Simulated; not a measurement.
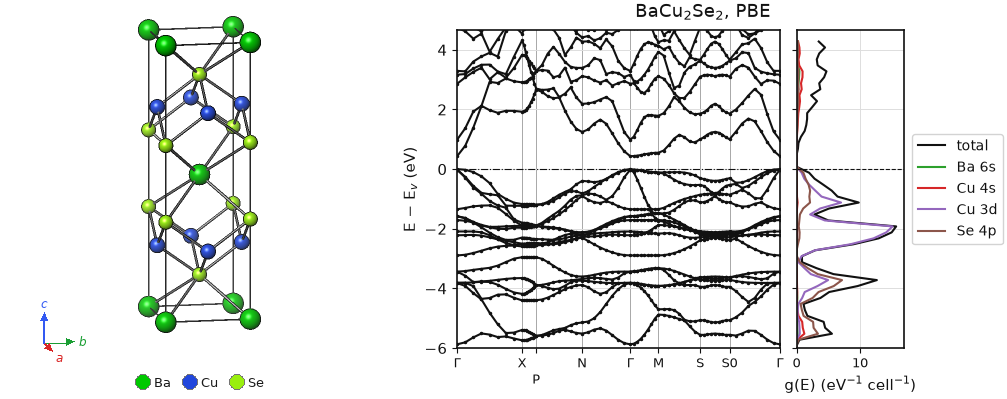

Band structure and density of states of BaCu₂Se₂, space group I4/mmm (No. 139), 5 atoms in the cell, beside the structure. Computed with an electronic-structure code: DFT, PBE, PAW with the program's default frozen-core files, scalar-relativistic, no spin polarisation, 8×8×11 k mesh, 420 eV cutoff, Fermi-Dirac smearing of 0.05 eV. Energies are counted from the top of the valence band. The path runs straight from each named point to the next. The partial curves are projected on Löwdin-orthogonalised atomic shells; they sum to less than the total at higher energies, where shells without a projector contribute.

A semiconductor. The gap along this path is 0.43 eV and direct: both edges lie at Γ. The top valence level at Γ is a single band, not degenerate (spin aside). The next level lies only 0.02 eV lower. The top valence band spans 1.2 eV and the lowest conduction band 2.2 eV. The direct gaps are 0.43 eV at Γ, 1.64 eV at N and 0.66 eV at M.

The run behind this (5 atoms in its input) took 34 s of wall time on 2 threads (processor not recorded). The program was a development build.
